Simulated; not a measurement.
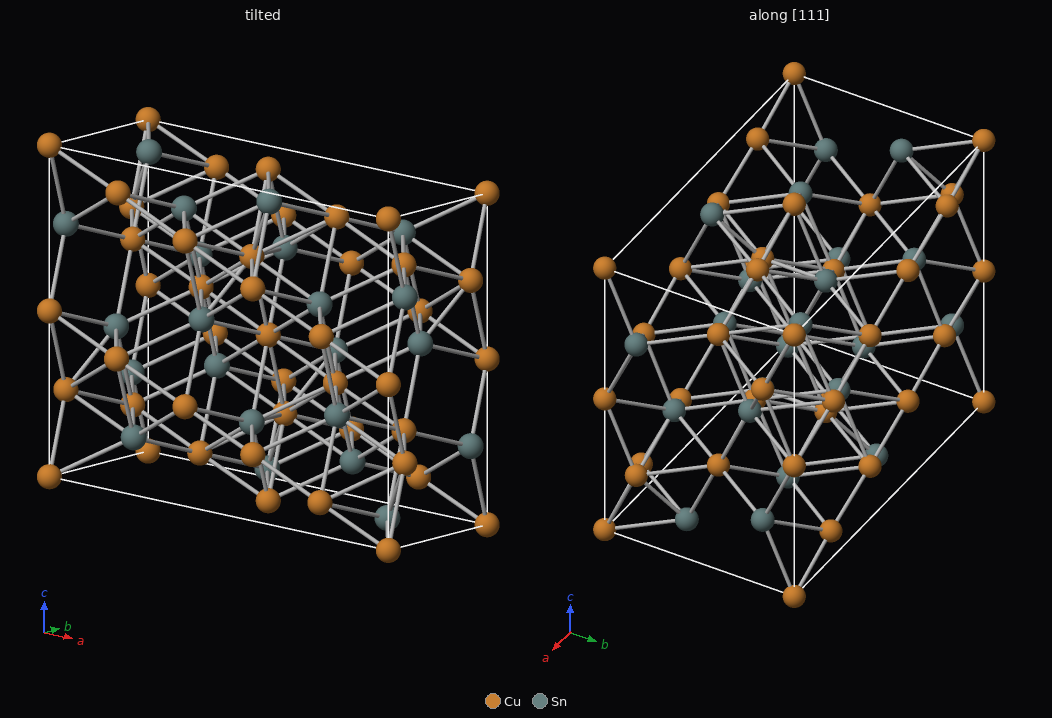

Structure drawing (ball-and-stick), viewed slightly off an axis and along [111]. The frame is the conventional unit cell; atoms at its boundary are shown with their periodic copies. Cell: a = 11.036 Å, b = 7.288 Å, c = 9.841 Å, α = 90.00°, β = 98.81°, γ = 90.00°.

The stoichiometry is Cu$_{6}$Sn$_{5}$. It is base-centred monoclinic, space group C2/c (No. 15). The cell has 44 atoms, namely 24 Cu, 20 Sn. Around each Sn lie seven Cu at about 2.4 to 2.8 Å. By contacts within bonding range, the coordination numbers are Cu 9 to 11 (mean 9.5). The bonds build a three-dimensional framework.

Provenance: a structure as deposited in the Crystallography Open Database. Earlier steps of the study, as a rule a relaxation of our own, may have changed the cell and positions, so they can lie some per cent off the listed ones. The program was used for an electronic-structure calculation on it.

At this level of theory the run's own cell isn't at rest (force components up to 2.0 eV/Å), so its distances can differ from those at equilibrium, the more so the softer the solid.

Cost: the PBEsol single point behind this (22 atoms in its input) took 2.4 min of wall time on 4 threads of Intel Xeon Platinum 8259CL (Skylake/Cascade Lake), with a peak memory of 3.7 GiB. The host was shared, and the program was a development build.
